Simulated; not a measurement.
In₂O₃ (space group R-3c, No. 167): coordinates from a relaxation with DFT PBE, scalar-relativistic, plane waves, PAW.

```cif
data_structure
_symmetry_space_group_name_H-M 'R-3c:H'
_symmetry_Int_Tables_number 167
_cell_length_a 5.5755
_cell_length_b 5.5755
_cell_length_c 14.7568
_cell_angle_alpha 90.000
_cell_angle_beta 90.000
_cell_angle_gamma 120.000
_cell_volume 397.27
loop_
_atom_site_label
_atom_site_type_symbol
_atom_site_symmetry_multiplicity
_atom_site_Wyckoff_symbol
_atom_site_fract_x
_atom_site_fract_y
_atom_site_fract_z
_atom_site_occupancy
In1 In 12 c 0.33333 0.66667 0.30944 1
O1 O 18 e 0.96325 0.62992 0.08333 1
```

Bonds are taken as In–O below 2.6 Å. The graph is simplified in the usual way: terminal and isolated atoms are pruned, two-connected atoms become edges.

What net does this leave?

The result is a binodal (4,6)-connected, three-periodic net: O is a 4-connected node; In is a 6-connected node, in the ratio 3:2. It is the cor net, known from corundum. It is a single net, without interpenetration.

| node | links | point symbol | coordination sequence |
| --- | --- | --- | --- |
| O | 4 | 4³·6³ | 4 16 26 66 70 |
| In | 6 | 4⁶·6⁹ | 6 13 39 46 105 |

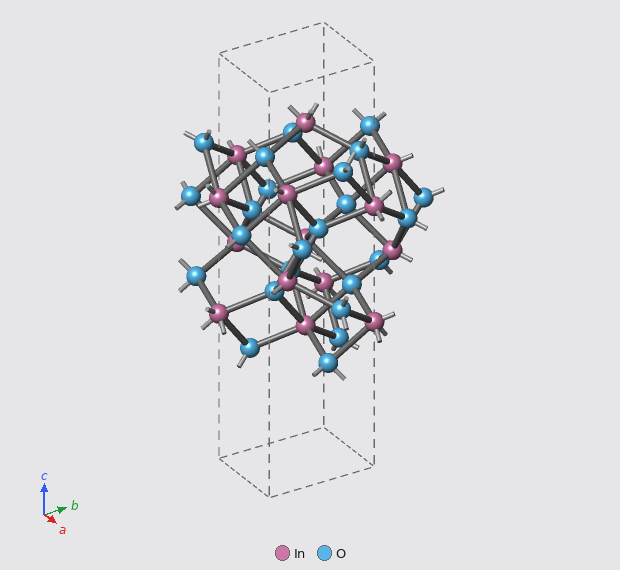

Nodes are coloured by topological kind. Edges to nodes outside the piece are drawn as stubs.

Time and hardware: the PBE cell relaxation behind this (10 atoms in its input) took 61 s of wall time on one thread of Arm Neoverse V2, with a peak memory of 0.56 GiB. Launch command: `dft run input.yaml --threads 1 --pin off --max-ram 2560MiB --backend cpu --events-out ev --progress --plain --runs-dir out`. The host was shared with other jobs. The program was a development build.
